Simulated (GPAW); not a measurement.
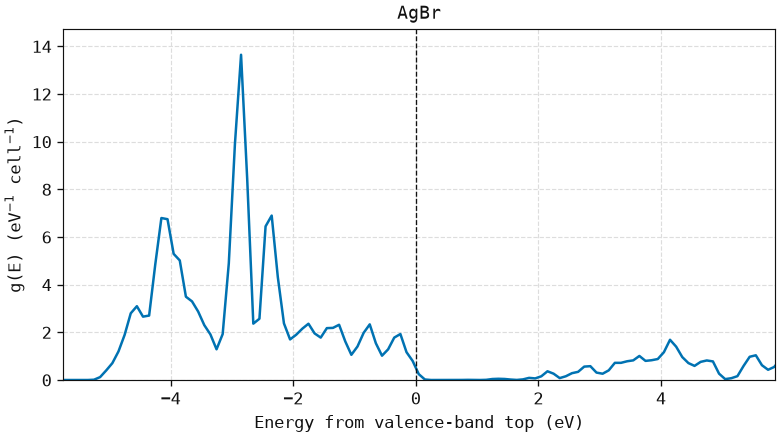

Density of states of rocksalt AgBr, space group Fm-3m (No. 225), 2 atoms in the primitive cell (cubic a = 5.740 Å). GPAW; PBEsol, Ag d U = 2 eV, PAW data sets generated in the run's folder for this functional, no spin polarisation, no spin-orbit coupling, 8×8×8 k mesh in the self-consistent step, 600 eV cutoff, Fermi-Dirac smearing of 0.05 eV. Energies are counted from the top of the valence band.

There is a gap; over the k points computed it is 0.86 eV. Within the window shown, the tallest peak of the filled states lies 2.9 eV under the valence-band top, at about 14 states per eV and cell.

The density of states was taken on a 12×12×12 mesh with a broadening of 0.1 eV. Spin-orbit coupling is left out, which matters for Br.

Cost: the GPAW run behind this (2 atoms in its input) needed 61 s (wall time) on one thread of Arm Neoverse V1. The host was shared, so the time is rough.
